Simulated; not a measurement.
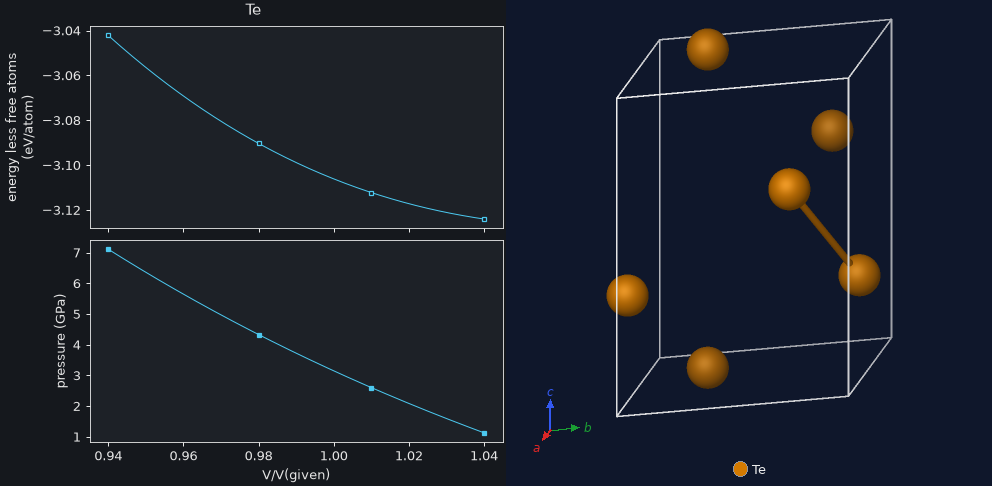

Calculation: periodic Kohn-Sham DFT of a crystal at fixed atoms, scaled to the stated factor times the given cell; pressure positive in compression, energy less spherical unpolarised free atoms. Level: PBE.

- method: all-electron LAPW
- relativity: scalar
- k mesh: 9×9×6
- occupations: Fermi–Dirac
- smearing width: 0.08 eV
- basis error target: 0.5 (meV/atom)
- nucleus: Gaussian

Cell as given: a = 4.458 Å, b = 4.458 Å, c = 5.925 Å, α = 90.00°, β = 90.00°, γ = 120.00°; 3 atoms.

Figure. Energy less free atoms and pressure against V/V(given) for Te, space group P3_121 (No. 152). The conventional cell is drawn beside the plot.

V(given) is 33.99 Å³/atom.

The energy less free atoms falls from −3.0422 eV/atom at V/V(given) 0.94 to −3.1240 eV/atom at 1.04. The pressure falls from 7.111 GPa at V/V(given) 0.94 to 1.130 GPa at 1.04.

Keep in mind: no spin-orbit coupling on heavy atoms; small gap, it may come from the mesh; the volumes run don't bracket the minimum of the energy, so any equilibrium value is extrapolated; shape and atomic fractions are frozen while scaling, which makes layered, chain and framework solids too stiff.

Timing: 4 timed runs behind this (inputs of 3 atoms) took 51 to 58 s of wall time each, on one thread of Intel Xeon 6975P-C (Granite Rapids). Launch command: `dft run input.yaml --threads 1 --pin off --max-ram 4096MiB --backend cpu --events-out ev --progress --plain --runs-dir out`. The hosts were shared with other jobs. The program was a development build.
